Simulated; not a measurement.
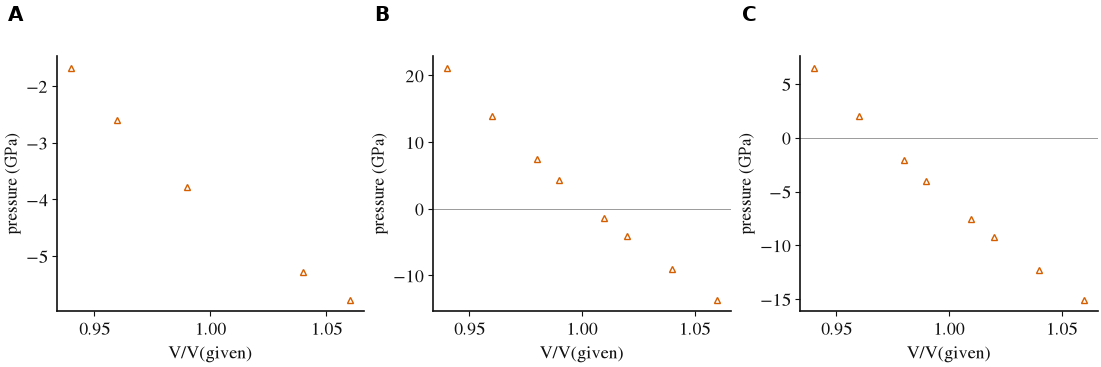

Each panel shows the pressure against V/V(given) for one of these solids: C, Fmmm (No. 69), 8.7 Å³/atom; Sn, I4/mmm (No. 139), 29.5 Å³/atom; Ta, Fm-3m (No. 225), 18.8 Å³/atom.

Method: periodic Kohn-Sham DFT of a crystal at fixed atoms, scaled to the stated factor times the given cell; pressure positive in compression. Level: PBEsol.

> Which panel belongs to which solid?

A is Sn (pressure from −5.772 GPa to −1.676 GPa); B is C (pressure from −13.7 GPa to 21.2 GPa); C is Ta (pressure from −15.1 GPa to 6.5 GPa).

For C, limits of the calculation: small gap, it may come from the mesh; the atomic fractions, and in a volume scan the shape, are frozen while scaling, which makes layered, chain and framework solids too stiff.

For Sn, limits of the calculation: field gradient without spin-orbit coupling on heavy atoms; no gap: field gradients move with the k mesh; the volumes run don't bracket the minimum of the energy, so any equilibrium value is extrapolated; the atomic fractions, and in a volume scan the shape, are frozen while scaling, which makes layered, chain and framework solids too stiff.

For Ta, limits of the calculation: no spin-orbit coupling on heavy atoms.

Timing: 21 timed runs behind this took 10 to 55 s of wall time each (median 24 s), on one thread of Arm Neoverse V1 or Arm Neoverse V2. Launch command: `dft run input.yaml --threads 1 --pin off --max-ram 3072MiB --backend cpu --events-out ev --progress --plain --runs-dir out`. The hosts were shared with other jobs. The program was a development build.
